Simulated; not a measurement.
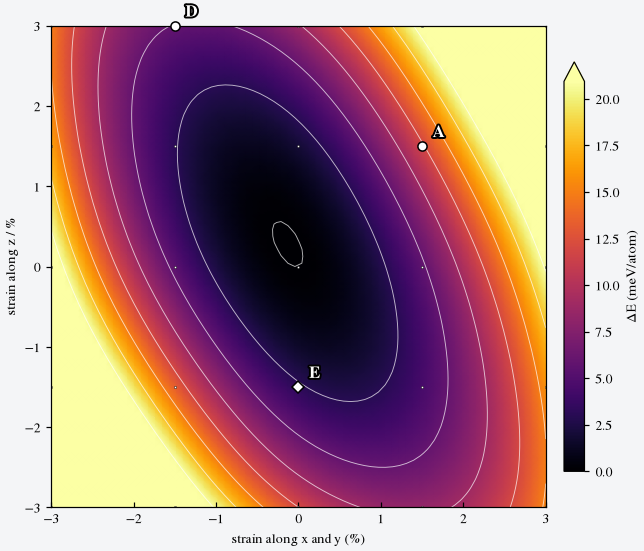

TiSi (Cmmm, No. 65; 2 atoms in the cell). 
- The cell is strained homogeneously, by one strain along x and y and another along z, with fractional coordinates fixed (x along [1 0 0], z along [0 0 1] of the conventional cell).
- The first coordinate is: strain along x and y; the second: strain along z.
- Grid: 5 × 5 points.
- Points are written as (first, second).
- Energies: meV/atom, counted from the lowest grid point.
- The reference cell is the one listed in the database, not relaxed at this level.
- Level of theory: DFT PBE, scalar-relativistic, plane waves, PAW. Settings: cutoff 420 eV, k-mesh 18×18×12 in the order of the run's cell vectors, gaussian smearing 0.15 eV, no spin polarisation.

The picture shows a smooth colour map with a few white contour lines, dots at the grid points, one colour for all values above the top of the scale, lettered points. Between grid points the surface is interpolated.

**Is D the lowest point of the computed grid?**

No. D lies 5.9 meV/atom above the lowest grid point, which is at (0.0 %, 0.0 %).

**Rank the lettered points by energy, lowest first.**

E (3.3 meV/atom), D (5.9 meV/atom), A (11.7 meV/atom).
